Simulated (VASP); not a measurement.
Geometry relaxation of Al2O3 (part 4 of 4)

The same run, continued: Al2O3 (10 atoms in the cell); Kohn-Sham DFT of a periodic cell, r2SCAN, VASP PAW PBE potentials, recommended, no spin polarisation (VASP 6.6.1); cutoff 600 eV, 7×7×7 k-mesh, Gaussian smearing of 0.03 eV. The structure derives from an entry of the Crystallography Open Database.

Geometry of the input (Å; fractional positions):
```
2.3803  1.3742  4.3319
-2.3803  1.3742  4.3319
0.0000  -2.7485  4.3319
Al 0.3522  0.3522  0.3522
Al 0.1478  0.1478  0.1478
Al 0.6478  0.6478  0.6478
Al 0.8522  0.8522  0.8522
O  0.5567  0.9433  0.2500
O  0.2500  0.5567  0.9433
O  0.9433  0.2500  0.5567
O  0.4433  0.0567  0.7500
O  0.7500  0.4433  0.0567
O  0.0567  0.7500  0.4433
```

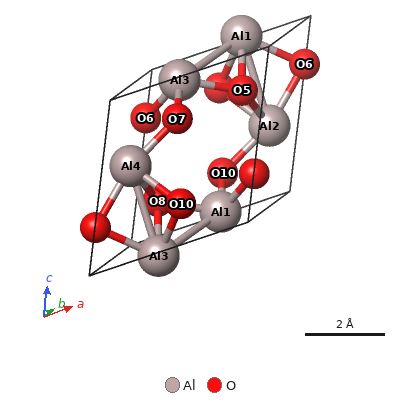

**Figure 1.** The geometry at step 8 of the log (ball-and-stick view of the reduced cell, seen slightly off an axis; atoms are numbered from 1 in the order of the input).

Parts of OUTCAR, continued:
```
 val. band max:        9.2145503045   @ k =   0.0000   0.0000   0.0000
 cond. band min:      19.8702426677   @ k =   0.0000   0.0000   0.0000
 fundamental gap:     10.6556923631
 Fermi energy:         9.4116891212

 k-point     1 :       0.0000    0.0000    0.0000
  band No.  band energies     occupation
      1     -13.4309      2.00000
      2      -9.9060      2.00000
      3      -9.5431      2.00000
      4      -9.5431      2.00000
      5      -9.1606      2.00000
      6      -9.1606      2.00000
      7       0.5280      2.00000
      8       1.8666      2.00000
      9       1.8819      2.00000
     10       1.8819      2.00000
     11       2.9912      2.00000
     12       2.9912      2.00000
     13       3.3268      2.00000
     14       4.4151      2.00000
     15       5.5823      2.00000
     16       7.0993      2.00000
     17       7.0993      2.00000
     18       7.1613      2.00000
     19       7.1613      2.00000
     20       8.2136      2.00000
     21       8.2136      2.00000
     22       8.9436      2.00000
     23       8.9436      2.00000
     24       9.2146      2.00000
     25      19.8702      0.00000
     26      21.3001      0.00000
     27      24.1418      0.00000
     28      24.2659      0.00000
     29      24.2659      0.00000
     30      24.4580      0.00000

 k-point     2 :       0.1429    0.0000   -0.0000
  band No.  band energies     occupation
      1     -13.2829      2.00000
      2     -10.0026      2.00000
      3      -9.6544      2.00000
      4      -9.5886      2.00000
      5      -9.2275      2.00000
      6      -9.1560      2.00000
      7       0.6778      2.00000
      8       1.4319      2.00000
      9       1.7560      2.00000
     10       2.4590      2.00000
     11       2.5984      2.00000
     12       3.0163      2.00000
     13       4.1774      2.00000
     14       4.9733      2.00000
     15       5.7898      2.00000
     16       6.6440      2.00000
     17       6.8933      2.00000
     18       7.1924      2.00000
     19       7.2566      2.00000
     20       8.0056      2.00000
     21       8.0451      2.00000
     22       8.6160      2.00000
     23       8.8861      2.00000
     24       9.1120      2.00000
     25      20.2872      0.00000
     26      21.7449      0.00000
     27      23.6801      0.00000
     28      23.6876      0.00000
     29      24.0470      0.00000
     30      24.0939      0.00000

 k-point     3 :       0.2857    0.0000   -0.0000
  band No.  band energies     occupation
      1     -12.8530      2.00000
      2     -10.5580      2.00000
      3      -9.6544      2.00000
      4      -9.6309      2.00000
      5      -9.3893      2.00000
      6      -9.1965      2.00000
      7       0.8385      2.00000
      8       1.4009      2.00000
      9       1.5977      2.00000
     10       2.3019      2.00000
     11       3.0625      2.00000
     12       3.8313      2.00000
     13       5.3399      2.00000
     14       5.4787      2.00000
     15       5.9190      2.00000
     16       6.3548      2.00000
     17       6.5905      2.00000
     18       6.8661      2.00000
     19       7.1243      2.00000
     20       7.2576      2.00000
     21       7.8904      2.00000
     22       8.3116      2.00000
     23       8.6941      2.00000
     24       8.8883      2.00000
     25      21.1647      0.00000
     26      22.6125      0.00000
     27      22.8161      0.00000
     28      23.0734      0.00000
     29      23.7366      0.00000
     30      24.1444      0.00000

 k-point     4 :       0.4286   -0.0000   -0.0000
  band No.  band energies     occupation
      1     -12.1865      2.00000
      2     -11.3714      2.00000
      3      -9.6553      2.00000
      4      -9.5678      2.00000
      5      -9.4746      2.00000
      6      -9.3171      2.00000
      7       0.8560      2.00000
      8       1.0353      2.00000
      9       2.2489      2.00000
     10       2.4933      2.00000
     11       3.9710      2.00000
     12       4.3876      2.00000
     13       4.6456      2.00000
     14       5.3451      2.00000
     15       5.8445      2.00000
     16       6.3439      2.00000
     17       6.5420      2.00000
     18       6.9622      2.00000
     19       7.2243      2.00000
     20       7.3553      2.00000
     21       7.6411      2.00000
     22       7.9476      2.00000
     23       8.5741      2.00000
     24       8.6730      2.00000
     25      21.6462      0.00000
     26      21.8785      0.00000
     27      23.1048      0.00000
     28      23.1194      0.00000
     29      23.6167      0.00000
     30      23.9965      0.00000

 k-point     5 :       0.1429    0.1429   -0.0000
  band No.  band energies     occupation
      1     -13.2414      2.00000
      2     -10.0216      2.00000
      3      -9.6977      2.00000
      4      -9.5832      2.00000
      5      -9.2933      2.00000
      6      -9.1344      2.00000
      7       0.8236      2.00000
      8       1.4212      2.00000
      9       1.8281      2.00000
     10       2.5246      2.00000
     11       2.6774      2.00000
     12       2.9629      2.00000
     13       4.1610      2.00000
     14       5.0068      2.00000
     15       5.8669      2.00000
     16       6.3603      2.00000
     17       6.9723      2.00000
     18       7.1224      2.00000
     19       7.2168      2.00000
     20       8.0066      2.00000
     21       8.1179      2.00000
     22       8.4478      2.00000
     23       8.9286      2.00000
     24       9.0149      2.00000
     25      20.3591      0.00000
     26      21.7825      0.00000
     27      23.4479      0.00000
     28      23.6699      0.00000
     29      24.0531      0.00000
     30      24.4892      0.00000

 [... the levels of 18 k-points are left out ...]

 k-point    24 :       0.4286    0.2857    0.1429
  band No.  band energies     occupation
      1     -12.5630      2.00000
      2     -10.6803      2.00000
      3     -10.0758      2.00000
      4      -9.7659      2.00000
      5      -9.4276      2.00000
      6      -9.0415      2.00000
      7       1.4247      2.00000
      8       1.7845      2.00000
      9       2.0252      2.00000
     10       2.9227      2.00000
     11       3.1464      2.00000
     12       4.1572      2.00000
     13       4.4289      2.00000
     14       4.9131      2.00000
     15       5.8549      2.00000
     16       6.3279      2.00000
     17       6.4337      2.00000
     18       6.7145      2.00000
     19       6.8816      2.00000
     20       7.5091      2.00000
     21       7.5434      2.00000
     22       8.1464      2.00000
     23       8.4194      2.00000
     24       8.5699      2.00000
     25      21.4309      0.00000
     26      22.3075      0.00000
     27      23.0540      0.00000
     28      23.6395      0.00000
     29      24.0235      0.00000
     30      24.1476      0.00000

 [... further k-points ...]

------------------------ aborting loop because EDIFF is reached ----------------------------------------

  FORCE on cell =-STRESS in cart. coord.  units (eV):
  Direction    XX          YY          ZZ          XY          YZ          ZX
  --------------------------------------------------------------------------------------
  -------------------------------------------------------------------------------------
  Total       46.0782594     46.0782594     46.1169309      0.0000000     -0.0000000      0.0000000
  in kB     1129.5818576   1129.5818576   1130.5298688      0.0000000     -0.0000000      0.0000000
  external PRESSURE =      -0.1021387 kB  Pullay stress =    1130.0000000 kB

 VOLUME and BASIS-vectors are now :
 -----------------------------------------------------------------------------
  energy-cutoff  :      600.00
  volume of cell :       65.36
      direct lattice vectors                 reciprocal lattice vectors
     2.187221967  1.262793191  3.943779251     0.228600484  0.131982551  0.084521296
    -2.187221967  1.262793191  3.943779251    -0.228600484  0.131982551  0.084521296
     0.000000000 -2.525586383  3.943779251     0.000000000 -0.263965102  0.084521296

 POSITION                                       TOTAL-FORCE (eV/Angst)
 -----------------------------------------------------------------------------------
      0.00000     -0.00000      4.15430        -0.000000      0.000000     -0.005027
      0.00000     -0.00000      1.76136         0.000000     -0.000000      0.005027
      0.00000     -0.00000      7.67703         0.000000     -0.000000      0.005027
      0.00000     -0.00000     10.06997        -0.000000      0.000000     -0.005027
     -0.83510      1.26279      6.90161        -0.004385      0.000000     -0.000000
     -0.67606     -1.35462      6.90161         0.002193     -0.003798      0.000000
      1.51116      0.09182      6.90161         0.002193      0.003798     -0.000000
      0.83510     -1.26279      4.92972         0.004385     -0.000000     -0.000000
      0.67606      1.35462      4.92972        -0.002193      0.003798     -0.000000
     -1.51116     -0.09182      4.92972        -0.002193     -0.003798      0.000000
 -----------------------------------------------------------------------------------
    total drift:                               -0.000000      0.000000      0.000000

  FREE ENERGIE OF THE ION-ELECTRON SYSTEM (eV)
  ---------------------------------------------------
  free  energy   TOTEN  =       -90.8163340292 eV

  energy  without entropy=      -90.8163340292  energy(sigma->0) =      -90.81633403

  enthalpy is  TOTEN    =       -44.7210176681 eV   P V=       46.0953163612

 reached required accuracy - stopping structural energy minimisation
```

CONTCAR:
```
Al2O3
   1.00000000000000
     2.1872219671178899    1.2627931914265149    3.9437792513161560
    -2.1872219671178899    1.2627931914265149    3.9437792513161560
     0.0000000000000000   -2.5255863830150944    3.9437792513386190
  Al              O
     4     6
Direct
     0.3511271782623221    0.3511271782623221    0.3511271782623201
     0.1488728217376780    0.1488728217376780    0.1488728217376799
     0.6488728217376779    0.6488728217376779    0.6488728217376800
     0.8511271782623221    0.8511271782623221    0.8511271782623200
     0.5590950271181085    0.9409049728818915    0.2500000000000000
     0.2499999999999983    0.5590950271181065    0.9409049728818931
     0.9409049728818935    0.2500000000000016    0.5590950271181069
     0.4409049728818918    0.0590950271181082    0.7500000000000000
     0.7500000000000018    0.4409049728818935    0.0590950271181068
     0.0590950271181065    0.7499999999999982    0.4409049728818932

  0.00000000E+00  0.00000000E+00  0.00000000E+00
  0.00000000E+00  0.00000000E+00  0.00000000E+00
  0.00000000E+00  0.00000000E+00  0.00000000E+00
  0.00000000E+00  0.00000000E+00  0.00000000E+00
  0.00000000E+00  0.00000000E+00  0.00000000E+00
  0.00000000E+00  0.00000000E+00  0.00000000E+00
  0.00000000E+00  0.00000000E+00  0.00000000E+00
  0.00000000E+00  0.00000000E+00  0.00000000E+00
  0.00000000E+00  0.00000000E+00  0.00000000E+00
  0.00000000E+00  0.00000000E+00  0.00000000E+00
```

Trajectory as extended XYZ (Å, eV, eV/Å), 10 of the 15 frames kept, from step=0 to step=14:
```
10
Lattice="2.3803 1.3742 4.3319 -2.3803 1.3742 4.3319 0.0000 -2.7485 4.3319" Properties=species:S:1:pos:R:3:forces:R:3 step=0 energy=-96.29292
Al    0.0000    0.0000    4.5765    0.0000   0.0000  -0.0809
Al    0.0000    0.0000    1.9213    0.0000   0.0000   0.0809
Al    0.0000    0.0000    8.4191    0.0000   0.0000   0.0809
Al    0.0000    0.0000   11.0743    0.0000   0.0000  -0.0809
O    -0.9203    1.3742    7.5808   -0.0608   0.0000   0.0000
O    -0.7300   -1.4841    7.5808    0.0304  -0.0526   0.0000
O     1.6503    0.1099    7.5808    0.0304   0.0526   0.0000
O     0.9203   -1.3742    5.4148    0.0608   0.0000   0.0000
O     0.7300    1.4841    5.4148   -0.0304   0.0526   0.0000
O    -1.6503   -0.1099    5.4148   -0.0304  -0.0526   0.0000
10
Lattice="2.2406 1.2936 4.0774 -2.2406 1.2936 4.0774 0.0000 -2.5872 4.0774" Properties=species:S:1:pos:R:3:forces:R:3 step=2 energy=-93.84813
Al    0.0000    0.0000    4.3081    0.0000   0.0000  -0.3039
Al    0.0000    0.0000    1.8079    0.0000   0.0000   0.3039
Al    0.0000    0.0000    7.9239    0.0000   0.0000   0.3039
Al    0.0000    0.0000   10.4241    0.0000   0.0000  -0.3039
O    -0.8659    1.2936    7.1354    0.1345   0.0000   0.0000
O    -0.6873   -1.3967    7.1354   -0.0672   0.1164   0.0000
O     1.5533    0.1031    7.1354   -0.0672  -0.1164   0.0000
O     0.8659   -1.2936    5.0967   -0.1345   0.0000   0.0000
O     0.6873    1.3967    5.0967    0.0672  -0.1164   0.0000
O    -1.5533   -0.1031    5.0967    0.0672   0.1164   0.0000
10
Lattice="2.2096 1.2757 4.0210 -2.2096 1.2757 4.0210 0.0000 -2.5515 4.0210" Properties=species:S:1:pos:R:3:forces:R:3 step=3 energy=-92.45400
Al    0.0000    0.0000    4.2484    0.0000   0.0000  -0.3581
Al    0.0000    0.0000    1.7831    0.0000   0.0000   0.3581
Al    0.0000    0.0000    7.8146    0.0000   0.0000   0.3581
Al    0.0000    0.0000   10.2798    0.0000   0.0000  -0.3581
O    -0.8541    1.2757    7.0367    0.2026   0.0000   0.0000
O    -0.6778   -1.3775    7.0367   -0.1013   0.1754   0.0000
O     1.5319    0.1018    7.0367   -0.1013  -0.1754   0.0000
O     0.8541   -1.2757    5.0262   -0.2026   0.0000   0.0000
O     0.6778    1.3775    5.0262    0.1013  -0.1754   0.0000
O    -1.5319   -0.1018    5.0262    0.1013   0.1754   0.0000
10
Lattice="2.1841 1.2610 3.9745 -2.1841 1.2610 3.9745 0.0000 -2.5220 3.9745" Properties=species:S:1:pos:R:3:forces:R:3 step=5 energy=-91.01215
Al    0.0000    0.0000    4.1992    0.0000   0.0000  -0.4036
Al    0.0000    0.0000    1.7626    0.0000   0.0000   0.4036
Al    0.0000    0.0000    7.7244    0.0000   0.0000   0.4036
Al    0.0000    0.0000   10.1609    0.0000   0.0000  -0.4036
O    -0.8444    1.2610    6.9554    0.2664   0.0000   0.0000
O    -0.6699   -1.3617    6.9554   -0.1332   0.2307   0.0000
O     1.5142    0.1007    6.9554   -0.1332  -0.2307   0.0000
O     0.8444   -1.2610    4.9682   -0.2664   0.0000   0.0000
O     0.6699    1.3617    4.9682    0.1332  -0.2307   0.0000
O    -1.5142   -0.1007    4.9682    0.1332   0.2307   0.0000
10
Lattice="2.1939 1.2667 3.9328 -2.1939 1.2667 3.9328 0.0000 -2.5333 3.9328" Properties=species:S:1:pos:R:3:forces:R:3 step=6 energy=-90.96162
Al    0.0000    0.0000    4.1386    0.0000   0.0000   0.2641
Al    0.0000    0.0000    1.7606    0.0000   0.0000  -0.2641
Al    0.0000    0.0000    7.6597    0.0000   0.0000  -0.2641
Al    0.0000    0.0000   10.0377    0.0000   0.0000   0.2641
O    -0.8371    1.2667    6.8823    0.0315   0.0000   0.0000
O    -0.6784   -1.3582    6.8823   -0.0158   0.0273   0.0000
O     1.5155    0.0916    6.8823   -0.0158  -0.0273   0.0000
O     0.8371   -1.2667    4.9160   -0.0315   0.0000   0.0000
O     0.6784    1.3582    4.9160    0.0158  -0.0273   0.0000
O    -1.5155   -0.0916    4.9160    0.0158   0.0273   0.0000
10
Lattice="2.1816 1.2596 3.9317 -2.1816 1.2596 3.9317 0.0000 -2.5191 3.9317" Properties=species:S:1:pos:R:3:forces:R:3 step=8 energy=-90.43153
Al    0.0000    0.0000    4.1440    0.0000   0.0000  -0.1452
Al    0.0000    0.0000    1.7536    0.0000   0.0000   0.1452
Al    0.0000    0.0000    7.6511    0.0000   0.0000   0.1452
Al    0.0000    0.0000   10.0415    0.0000   0.0000  -0.1452
O    -0.8313    1.2596    6.8805   -0.1079   0.0000   0.0000
O    -0.6752   -1.3497    6.8805    0.0539  -0.0934   0.0000
O     1.5065    0.0902    6.8805    0.0539   0.0934   0.0000
O     0.8313   -1.2596    4.9146    0.1079   0.0000   0.0000
O     0.6752    1.3497    4.9146   -0.0539   0.0934   0.0000
O    -1.5065   -0.0902    4.9146   -0.0539  -0.0934   0.0000
10
Lattice="2.1877 1.2631 3.9402 -2.1877 1.2631 3.9402 0.0000 -2.5261 3.9402" Properties=species:S:1:pos:R:3:forces:R:3 step=9 energy=-90.79326
Al    0.0000    0.0000    4.1519    0.0000   0.0000  -0.0126
Al    0.0000    0.0000    1.7584    0.0000   0.0000   0.0126
Al    0.0000    0.0000    7.6688    0.0000   0.0000   0.0126
Al    0.0000    0.0000   10.0622    0.0000   0.0000  -0.0126
O    -0.8364    1.2631    6.8954    0.0250   0.0000   0.0000
O    -0.6757   -1.3558    6.8954   -0.0125   0.0216   0.0000
O     1.5120    0.0928    6.8954   -0.0125  -0.0216   0.0000
O     0.8364   -1.2631    4.9253   -0.0250   0.0000   0.0000
O     0.6757    1.3558    4.9253    0.0125  -0.0216   0.0000
O    -1.5120   -0.0928    4.9253    0.0125   0.0216   0.0000
10
Lattice="2.1879 1.2632 3.9405 -2.1879 1.2632 3.9405 0.0000 -2.5264 3.9405" Properties=species:S:1:pos:R:3:forces:R:3 step=11 energy=-90.80704
Al    0.0000    0.0000    4.1522    0.0000   0.0000  -0.0072
Al    0.0000    0.0000    1.7586    0.0000   0.0000   0.0072
Al    0.0000    0.0000    7.6694    0.0000   0.0000   0.0072
Al    0.0000    0.0000   10.0630    0.0000   0.0000  -0.0072
O    -0.8366    1.2632    6.8960    0.0306   0.0000   0.0000
O    -0.6757   -1.3561    6.8960   -0.0153   0.0265   0.0000
O     1.5122    0.0929    6.8960   -0.0153  -0.0265   0.0000
O     0.8366   -1.2632    4.9257   -0.0306   0.0000   0.0000
O     0.6757    1.3561    4.9257    0.0153  -0.0265   0.0000
O    -1.5122   -0.0929    4.9257    0.0153   0.0265   0.0000
10
Lattice="2.1877 1.2631 3.9428 -2.1877 1.2631 3.9428 0.0000 -2.5262 3.9428" Properties=species:S:1:pos:R:3:forces:R:3 step=12 energy=-90.82731
Al    0.0000    0.0000    4.1544    0.0000   0.0000  -0.0367
Al    0.0000    0.0000    1.7599    0.0000   0.0000   0.0367
Al    0.0000    0.0000    7.6741    0.0000   0.0000   0.0367
Al    0.0000    0.0000   10.0687    0.0000   0.0000  -0.0367
O    -0.8354    1.2631    6.9000   -0.0166   0.0000   0.0000
O    -0.6762   -1.3550    6.9000    0.0083  -0.0143   0.0000
O     1.5116    0.0919    6.9000    0.0083   0.0143   0.0000
O     0.8354   -1.2631    4.9286    0.0166   0.0000   0.0000
O     0.6762    1.3550    4.9286   -0.0083   0.0143   0.0000
O    -1.5116   -0.0919    4.9286   -0.0083  -0.0143   0.0000
10
Lattice="2.1872 1.2628 3.9438 -2.1872 1.2628 3.9438 0.0000 -2.5256 3.9438" Properties=species:S:1:pos:R:3:forces:R:3 step=14 energy=-90.81635
Al    0.0000    0.0000    4.1543    0.0000   0.0000  -0.0050
Al    0.0000    0.0000    1.7614    0.0000   0.0000   0.0050
Al    0.0000    0.0000    7.6770    0.0000   0.0000   0.0050
Al    0.0000    0.0000   10.0700    0.0000   0.0000  -0.0050
O    -0.8351    1.2628    6.9016   -0.0044   0.0000   0.0000
O    -0.6761   -1.3546    6.9016    0.0022  -0.0038   0.0000
O     1.5112    0.0918    6.9016    0.0022   0.0038   0.0000
O     0.8351   -1.2628    4.9297    0.0044   0.0000   0.0000
O     0.6761    1.3546    4.9297   -0.0022   0.0038   0.0000
O    -1.5112   -0.0918    4.9297   -0.0022  -0.0038   0.0000
```

Key numbers:

```csv
quantity,value
outcome,converged
space group (tolerance 0.01 Å),R-3c (167)
electrons treated,48
free energy,−90.8163 eV
gap on the k-point mesh,10.66 eV
pressure,112.99 GPa
final volume,65.36 Å³
largest force (length of the vector) at the end,0.005 eV/Å
final cell,"a = 4.683 Å, b = 4.683 Å, c = 4.683 Å, α = 55.68°, β = 55.68°, γ = 55.68°"
hardware,"2 threads of Intel Xeon (Emerald Rapids), 450 GiB of memory available, shared host"
wall time,52 min (CPU time 1.7 h)
peak memory,0.34 GiB
```

Remarks:

The cell was relaxed to the target pressure of the input; what is minimised is then the enthalpy E + pV. The volume changed by more than 5 % on the plane waves of the start, so the result carries a basis error; a second relaxation from the end is advised.
